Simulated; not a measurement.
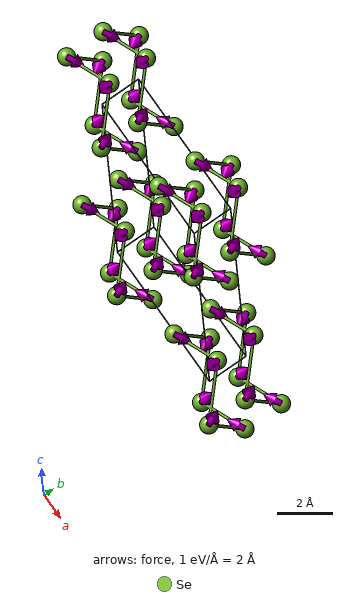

Starting geometry of a crystal of Se (set up in R-3) with the computed forces as purple arrows. The picture is a ball-and-stick view of the cell of the calculation, seen slightly off an axis.

Case: relaxed again at another level of theory.

Computed with DFT r2SCAN, scalar-relativistic, plane waves, PAW. (plane-wave cutoff 500 eV; k-point mesh 6 × 6 × 6; occupations gaussian; smearing width 0.02 eV; no spin polarisation; cell and atoms relaxed; force threshold 0.02 eV/Å; at most 50 steps)

### Is this structure relaxed? If not, where do the atoms go?

It isn't relaxed: the largest force vector, on Se atoms, is 0.39 eV/Å. The atoms end up moving mostly along the starting forces (cosine between the two patterns 0.98). The largest moves relative to the cell, 0.16 Å, are those of Se atoms. The drawn cell changes as follows: a = b = c 6.445 → 6.752 Å (+4.8 %), α 114.9° → 114.6°, β 114.9° → 114.6°, γ 114.9° → 114.6°; the volume changes by +18.2 %. Near-neighbour distances that change, for instance: Se–Se 3.236 → 3.607 Å, Se–Se 3.079 → 3.441 Å, Se–Se 2.428 → 2.366 Å. The space group stays R-3 (No. 148). The energy falls by 41.3 meV per atom in 6 accepted moves (8 points after the start). The largest force component goes from 0.3 to 0.00079 eV/Å. Pressure: 0.95 GPa at the start and 0.01 GPa at the end. The line search rejected the trial step at point 2 of the run, counted from 0. The SCF was repeated once at an unchanged geometry on a basis and grid sized afresh for the cell, which shifted the energy by 0.3 meV per atom at most. The run took 3.4 min on 2 threads of Arm Neoverse V1 (shared host), peak memory 1.2 GiB.
